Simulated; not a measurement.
# Calculations on CuSn16O16

## 1. Relaxation

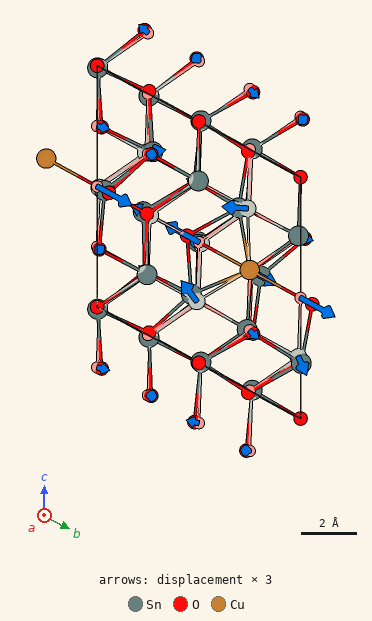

This is a relaxation of a defect cell of composition CuSn₁₆O₁₆. The starting structure is drawn faded, the final one solid; blue arrows show the displacements, magnified 3 times.

The picture is a ball-and-stick view of the cell of the calculation (origin shifted), seen along the a axis.

Case: Cu interstitial, charge +0, atoms relaxed at the host's cell.

These are results of DFT PBE, scalar-relativistic, plane waves, PAW, not measurements.

Input
```yaml
crystal:
  lattice:
    - [7.7365256449, 0.0, 5.0662400534]
    - [-7.7365256449, 0.0, 5.0662400534]
    - [0.0, -7.7365256449, -5.0662400534]
  atoms:
    - { symbol: Sn, position: [0.9893878446, 0.4893878446, 0.25] }
    - { symbol: Sn, position: [0.2393878446, 0.7393878446, 0.75] }
    - { symbol: Sn, position: [0.2393878446, 0.2393878446, 0.25] }
    - { symbol: Sn, position: [0.7393878446, 0.7393878446, 0.25] }
    - { symbol: Sn, position: [0.9893878446, 0.9893878446, 0.75] }
    - { symbol: Sn, position: [0.4893878446, 0.4893878446, 0.75] }
    - { symbol: Sn, position: [0.4893878446, 0.9893878446, 0.25] }
    - { symbol: Sn, position: [0.7393878446, 0.2393878446, 0.75] }
    - { symbol: Sn, position: [0.5106121554, 0.7606121554, 0.5] }
    - { symbol: Sn, position: [0.7606121554, 0.0106121554, 1.0] }
    - { symbol: Sn, position: [0.7606121554, 0.5106121554, 0.5] }
    - { symbol: Sn, position: [0.2606121554, 0.0106121554, 0.5] }
    - { symbol: Sn, position: [0.5106121554, 0.2606121554, 1.0] }
    - { symbol: Sn, position: [0.0106121554, 0.7606121554, 1.0] }
    - { symbol: Sn, position: [0.0106121554, 0.2606121554, 0.5] }
    - { symbol: Sn, position: [0.2606121554, 0.5106121554, 1.0] }
    - { symbol: O, position: [0.0, 0.25, 0.25] }
    - { symbol: O, position: [0.25, 0.5, 0.75] }
    - { symbol: O, position: [0.25, 1.0, 0.25] }
    - { symbol: O, position: [0.75, 0.5, 0.25] }
    - { symbol: O, position: [0.0, 0.75, 0.75] }
    - { symbol: O, position: [0.5, 0.25, 0.75] }
    - { symbol: O, position: [0.5, 0.75, 0.25] }
    - { symbol: O, position: [0.75, 0.0, 0.75] }
    - { symbol: O, position: [0.25, 0.25, 0.5] }
    - { symbol: O, position: [0.5, 0.5, 1.0] }
    - { symbol: O, position: [0.5, 0.0, 0.5] }
    - { symbol: O, position: [0.0, 0.5, 0.5] }
    - { symbol: O, position: [0.25, 0.75, 1.0] }
    - { symbol: O, position: [0.75, 0.25, 1.0] }
    - { symbol: O, position: [0.75, 0.75, 0.5] }
    - { symbol: O, position: [0.0, 0.0, 1.0] }
    - { symbol: Cu, position: [0.25, 0.25, 0.0], spin: 2.0 }
  host:
    lattice:
      - [3.8682628224, 0.0, 0.0]
      - [0.0, 3.8682628224, 0.0]
      - [0.0, 0.0, 5.0662400534]
    atoms:
      - { symbol: Sn, position: [0.0, 0.5, 0.2287756892] }
      - { symbol: Sn, position: [0.5, 0.0, 0.7712243108] }
      - { symbol: O, position: [0.5, 0.5, 0.0] }
      - { symbol: O, position: [0.0, 0.0, 0.0] }
basis:
  ecutwfc: 420
  xc_grid: 2
kpoints:
  mp_grid: { grid: [3, 3, 3], shift: [0.0, 0.0, 0.0] }
hamiltonian:
  xc: pbe
scf:
  occupations: { method: gaussian, width: 0.02 }
output:
  forces: true
  stress: false
  eigenvalues: true
  populations: true
  charged_corrections:
    defect_position: [0.25, 0.25, 0.0]
    epsilon: [[22.126, 0.0, 0.0], [0.0, 22.126, 0.0], [0.0, 0.0, 11.7743]]
  write_density: true
  write_potential: true
  elf: true
  volumetric_format: npy
magnetization:
  spin_polarized: true
relax:
  adjacent_minimum: "off"
  f_tol: 0.025
  max_steps: 45
```

Launched with:
```bash
dft run input.yaml --threads 4 --pin off --max-ram 10240MiB --backend cpu --events-out ev --progress --plain --runs-dir out
```

**Which element moves most?**

Oxygen: up to 0.59 Å, against 0.38 Å for tin.

**What did the optimiser do to the structure, and how much energy did it gain?**

The energy falls by 0.928 eV per cell of the calculation in 8 accepted moves (9 points after the start). Largest force component: 1.7 eV/Å at the start, 0.012 eV/Å at the end. The line search rejected the trial step at point 7 of the run, counted from 0. The largest moves, 0.59 Å, are those of O26 and O32. O32 goes along [−1 −1 0]. Largest moves by element: O 0.59 Å, Sn 0.38 Å. Cu stays in place. The cell stays as it was. Among the contacts that change: O26–Cu33 2.533 → 3.119 Å, Sn13–Cu33 2.373 → 2.495 Å, Sn13–O30 2.255 → 2.134 Å, Sn10–O30 2.255 → 2.347 Å. Among the angles between lasting bonds that change: Sn10–O32–Sn14 118.1° → 137.2°, O31–Sn5–Cu33 175.5° → 158.6°, Sn3–Cu33–Sn5 109.2° → 92.4°. The program noted that the starting moments weren't kept.

## 2. Relaxation

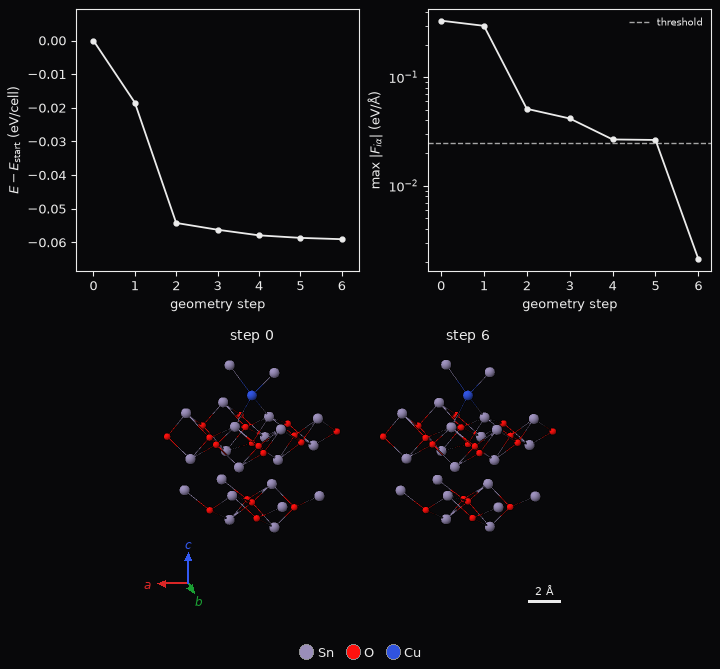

First and last geometry of a relaxation of a defect cell of composition CuSn16O16 (cell charge +1), with the history of the run. A ball-and-stick model of the atoms within 5.8 Å of the atom that moves most (axes of the conventional cell (2 times the calculation's cell)), seen from a free direction. Lengths and directions refer to the drawn axes.

Case: Cu interstitial, charge +1, atoms relaxed at the host's cell.

Theory: DFT PBE, scalar-relativistic, plane waves, PAW. Set-up: plane-wave cutoff 420 eV; k-point mesh 3 × 3 × 3; occupations gaussian; smearing width 0.02 eV; collinear spin; atoms relaxed in a fixed cell; force threshold 0.025 eV/Å; at most 45 steps.

> Did the run converge, and what did it change?

It converged. The largest moves, 0.067 Å, are those of O atoms. By element the largest moves are O 0.067 Å, Sn 0.061 Å. Cu stays in place. The cell stays as it was. Among the contacts that change: O–Sn 2.275 → 2.255 Å, O–Sn 2.263 → 2.246 Å, O–Sn 2.347 → 2.334 Å, O–Sn 2.244 → 2.254 Å. Among the angles between lasting bonds that change: Sn–O–Sn 137.2° → 140.8°, O–Sn–Cu 158.6° → 155.5°, Sn–Cu–Sn 92.4° → 89.5°. The energy falls by 59.0 meV per cell of the calculation in 6 geometry steps. The largest force component goes from 0.33 to 0.0021 eV/Å. The program noted that the starting moments weren't kept.

Limits of the set-up: the cell is charged, on a uniform background, and energies carry no finite-size correction.

## 3. Defect

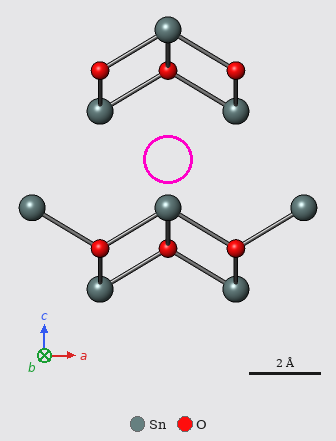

Perfect SnO. A ball-and-stick model of the atoms within 4.6 Å of one point, in a slice 5.0 Å thick across the line of sight, seen along the b axis.

The calculation used DFT PBE, scalar-relativistic, plane waves, PAW. Settings: plane-wave cutoff 420 eV; k-point mesh 3 × 3 × 3; occupations gaussian; smearing width 0.02 eV; collinear spin. The cell is small and the k-mesh coarse, so the numbers are rough. A uniform background neutralises the charged cell. The axes drawn are those of the host's conventional cell.

An extra copper atom is put between the host's atoms (an interstitial) at the ringed place, in charge state +1. The supercell has 32 sites, and the atoms are relaxed at the host's cell.

Predict the relaxed surroundings of the defect.

Answer. The Cu atom starts with 4 Sn at 2.37 Å, 2 O at 2.53 Å around its place and ends with 4 Sn at 2.49 Å. Of the host's atoms, an oxygen atom moves furthest from its site, by 0.65 Å. The cell ends without a net magnetic moment.

The relaxed defect, seen from the same direction:

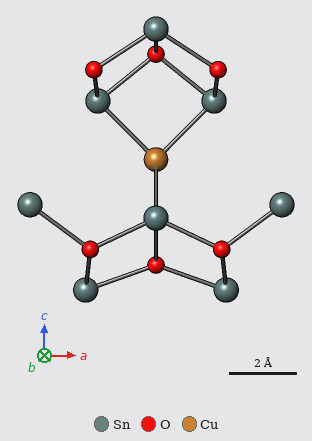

Wall times, where recorded: PBE single point (32 atoms), 25 s on 4 threads of Intel Xeon at 2.5 GHz (Skylake/Cascade Lake); PBE relaxation (2 runs, 33 atoms), 4 to 6.2 min each on 4 threads of Intel Xeon 6975P-C (Granite Rapids). Each time covers all that its run computed. The machines were shared, so the times are rough. The program was a development build.
